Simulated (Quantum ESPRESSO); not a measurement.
## Energy of ZnO along an even scaling of the cell

System: ZnO (P6₃/mmc, 4 atoms in the cell).
Method: Kohn-Sham DFT of a periodic cell, r2SCAN, SG15 PBE 1.2, no spin polarisation (Quantum ESPRESSO 7.5).

The 7 runs differ only in the geometry, by an even scaling of the cell at fixed fractional positions. The structure derives from a Materials Project entry.

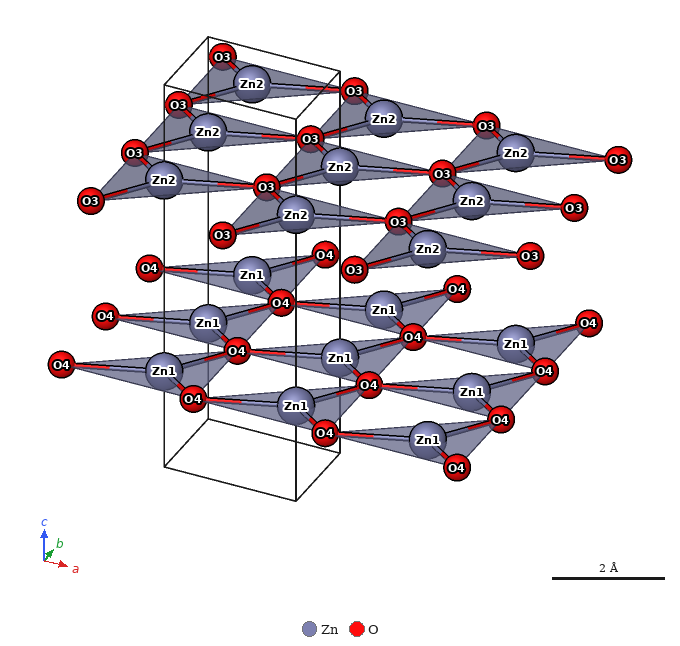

Figure 1. The structure of run 4 (polyhedral view of the cell of the calculation, repeated 2 × 2 × 1, seen slightly off an axis; polyhedra are completed across the faces of the cell; atoms are numbered from 1 in the order of the input). An atom can appear more than once, as a periodic image.

### Input of run 4
```
&CONTROL
  calculation = 'scf'
  prefix = 'pwscf'
  outdir = './tmp'
  pseudo_dir = './pseudo'
  tstress = .true.
  disk_io = 'nowf'
/
&SYSTEM
  ibrav = 0
  nat = 4
  ntyp = 2
  ecutwfc = 88
  nbnd = 36
  input_dft = 'r2scan'
  occupations = 'smearing'
  smearing = 'fd'
  degauss = 0.00367493
  nosym = .true.
  nr1 = 48
  nr2 = 48
  nr3 = 96
/
&ELECTRONS
  conv_thr = 1d-08
  electron_maxstep = 120
  mixing_beta = 0.5
/
ATOMIC_SPECIES
Zn    65.3800 Zn_ONCV_PBE-1.2.upf
O     15.9990 O_ONCV_PBE-1.2.upf
CELL_PARAMETERS angstrom
   3.2879671587    0.0000000000    0.0000000000
  -1.6439835793    2.8474630862    0.0000000000
   0.0000000000    0.0000000000    7.1304413500
ATOMIC_POSITIONS crystal
Zn     0.0000000000    0.0000000000    0.2500000000
Zn     0.0000000000    0.0000000000    0.7500000000
O      0.6666666667    0.3333333333    0.7500000000
O      0.3333333333    0.6666666667    0.2500000000
K_POINTS automatic
5 5 2 0 0 0
```

Command:
```bash
OMP_NUM_THREADS=1 mpirun -n 2 pw.x -nk 2 -in pw.in > pw.out
```

Run 3 differs from it as follows:
```diff
-   3.2879671587    0.0000000000    0.0000000000
-  -1.6439835793    2.8474630862    0.0000000000
-   0.0000000000    0.0000000000    7.1304413500
+   3.2658996001    0.0000000000    0.0000000000
+  -1.6329498000    2.8283520199    0.0000000000
+   0.0000000000    0.0000000000    7.0825845970
```

### Results, with one run withheld

```csv
run,volume per atom (Å³),"free energy per atom, from the lowest run given (meV)",pressure (GPa),gap on the mesh (eV)
1,15.688,2.23,2.19,1.18
2,16.022,0.00,−0.08,1.19
3,16.356,?,?,?
4,16.689,8.52,−3.93,1.19
5,17.023,18.38,−5.55,1.19
6,17.357,31.44,−7.01,1.19
7,17.691,47.37,−8.31,1.18
```

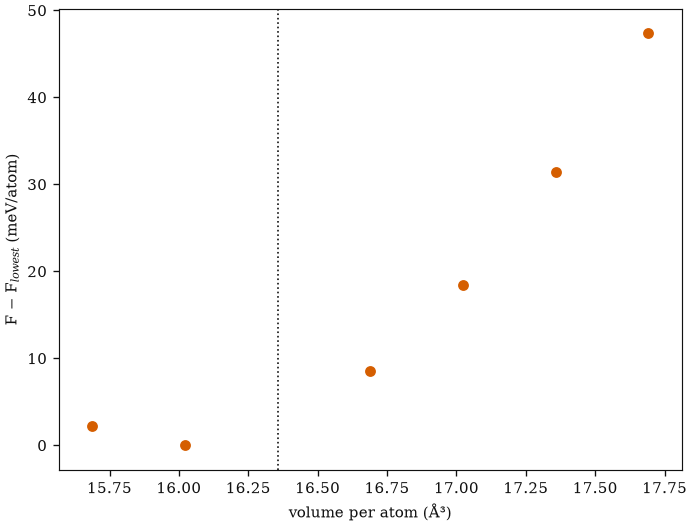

Figure 2. Free energy per atom of the runs given; the dotted line marks run 3.

What should run 3 give?

A cubic polynomial in V^(−2/3) (the Birch–Murnaghan form), fitted to the 6 runs given, misses them by under 0.01 meV per atom. With x = V^(−2/3) − 0.15294 Å⁻², it reads F = 9.2734 − 4150.5 x + 4.6154e+05 x² + 6.3082e+05 x³ (meV per atom). At run 3 it gives 2.27 meV per atom, and the run itself gives 2.26. The slope of the fit gives a pressure −dF/dV of −2.09 GPa there, and the run prints −2.11 GPa. The fit has its minimum at 16.014 Å³ per atom, where V d²F/dV² gives 104 GPa. Cell shape and fractional positions are held, so this is the stiffness under even scaling; the relaxed bulk modulus wasn't computed and can be far lower in a crystal of layers, chains or molecules like this one.

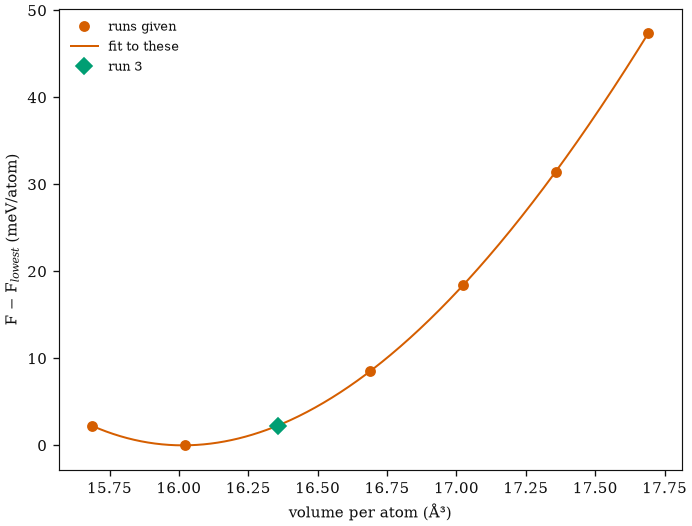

Figure 3. The fit and the withheld run.

### Some lines of the output (run 3)
```
[...]
     total energy              =    -864.67757936 Ry
     total energy              =    -864.70455508 Ry
     total energy              =    -864.81078408 Ry
     total energy              =    -864.81205500 Ry
     total energy              =    -864.81206345 Ry
     total energy              =    -864.81207963 Ry
     total energy              =    -864.81208002 Ry
     total energy              =    -864.81208013 Ry
     total energy              =    -864.81208014 Ry
     the Fermi energy is     6.1030 ev
!    total energy              =    -864.81208014 Ry
     The total energy is F=E-TS. E is the sum of the following terms:
     Computing stress (Cartesian axis) and pressure
          total   stress  (Ry/bohr**3)                   (kbar)     P=      -21.09
```

Notes: Further notes kept with the run: potentials made for another functional. Points of doubt noted for this run: coarse mesh; potentials made for another functional.

Run times: 7 timed runs behind this (r2SCAN single point; inputs of 4 atoms) took 5.1 to 6.1 min of wall time each (median 5.4 min), on 2 MPI ranks of Intel Xeon Platinum 8488C (Sapphire Rapids). The hosts were shared, so the times are rough.
